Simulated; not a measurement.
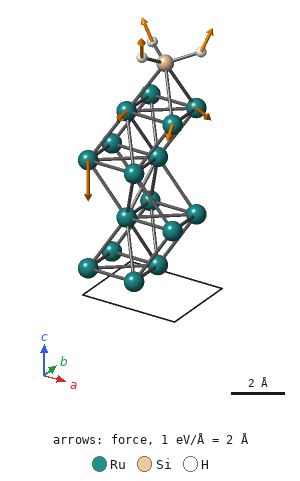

Starting geometry of a slab of composition SiH$_{3}$Ru$_{16}$ (cut from the P6_3/mmc phase) with the computed forces as orange arrows. A ball-and-stick model of the cell of the calculation, outlined in the plane, without the vacuum (origin shifted), seen slightly off an axis.

Case: SiH3 put at a hollow Ru-Ru-Ru site. The slab is the (0 0 1) face of Ru with SiH3 on it. 8 atoms are held fixed.

Level of theory: DFT PBE, scalar-relativistic, plane waves, PAW.

Input
```yaml
crystal:
  lattice:
    - [5.4400501815, 0.0, 0.0]
    - [-2.7200250907, 4.711221655, 0.0]
    - [0.0, 0.0, 25.9547642582]
  atoms:
    - { symbol: Ru, position: [0.3333333333, 0.1666666667, 0.3274928609] }
    - { symbol: Ru, position: [0.3333333333, 0.6666666667, 0.3274928609] }
    - { symbol: Ru, position: [0.8333333333, 0.1666666667, 0.3274928609] }
    - { symbol: Ru, position: [0.8333333333, 0.6666666667, 0.3274928609] }
    - { symbol: Ru, position: [0.1666666667, 0.3333333333, 0.410267057] }
    - { symbol: Ru, position: [0.1666666667, 0.8333333333, 0.410267057] }
    - { symbol: Ru, position: [0.6666666667, 0.3333333333, 0.410267057] }
    - { symbol: Ru, position: [0.6666666667, 0.8333333333, 0.410267057] }
    - { symbol: Ru, position: [0.3333333333, 0.1666666667, 0.4927483826] }
    - { symbol: Ru, position: [0.3333333333, 0.6666666667, 0.4927483826] }
    - { symbol: Ru, position: [0.8333333333, 0.1666666667, 0.4927483826] }
    - { symbol: Ru, position: [0.8333333333, 0.6666666667, 0.4927483826] }
    - { symbol: Ru, position: [0.1666666667, 0.3333333333, 0.5727716351] }
    - { symbol: Ru, position: [0.1666666667, 0.8333333333, 0.5727716351] }
    - { symbol: Ru, position: [0.6666666667, 0.3333333333, 0.5727716351] }
    - { symbol: Ru, position: [0.6666666667, 0.8333333333, 0.5727716351] }
    - { symbol: Si, position: [0.0, 0.0, 0.6513699217] }
    - { symbol: H, position: [-0.1914267932, 0.1011611519, 0.6710044677] }
    - { symbol: H, position: [-0.1011611519, -0.2925879451, 0.6710044677] }
    - { symbol: H, position: [0.2925879451, 0.1914267932, 0.6710044677] }
basis:
  ecutwfc: 420
kpoints:
  mp_grid: { grid: [6, 6, 1] }
hamiltonian:
  xc: pbe
scf:
  occupations: { method: gaussian, width: 0.1 }
output:
  forces: true
  eigenvalues: true
relax:
  adjacent_minimum: "off"
  f_tol: 0.03
  max_steps: 70
  constraints: [{ sites: [0, 1, 2, 3, 4, 5, 6, 7] }]
efield:
  axis: 3
  dipole_correction: true
  ramp_width: 0.04
```

Run as
```bash
dft run input.yaml --threads 4 --pin off --max-ram 10240MiB --backend cpu --events-out ev --progress --plain --runs-dir out
```

Is this structure relaxed? If not, where do the atoms go?

Answer. It isn't relaxed: the largest force vector, on Ru10, is 0.82 eV/Å. The final displacements have little in common with the starting forces (cosine between the two patterns −0.18). After 15 accepted moves (16 points after the start) the energy has fallen by 1.142 eV per cell of the calculation. Largest force component left free by the constraints: 0.82 eV/Å at the start, 0.027 eV/Å at the end. 1 step only repeated the SCF at the same geometry. The largest moves, 1.53 Å, are those of H18, H19 and H20. H18 goes at 60° to the normal (−c side). By element the largest moves are H 1.53 Å, Si 0.08 Å, Ru 0.05 Å. The lattice vectors keep their values. Some distances before and after: Ru13–H20 2.845 → 1.748 Å, Si17–H18 1.490 → 1.685 Å, Ru13–Si17 2.574 → 2.494 Å, Ru10–Ru13 2.604 → 2.663 Å. New near contacts form: Ru13–H20 (2.85 → 1.75 Å), Ru14–H19 (2.85 → 1.75 Å), Ru16–H18 (2.85 → 1.75 Å). Among the angles between lasting bonds that change: Ru13–Si17–H19 146.7° → 103.5°, H18–Si17–H19 108.9° → 118.9°, Ru13–Si17–H18 94.4° → 103.7°.

Limits of the set-up: the periodic images lie only 5.4 Å apart, so the values are limited by the cell's size.

Run time: the PBE relaxation behind this (20 atoms in its input) needed 7.8 min of wall time on 4 threads of Arm Neoverse V1, with a peak memory of 2.3 GiB. The host was shared with other jobs. The program was a development build.
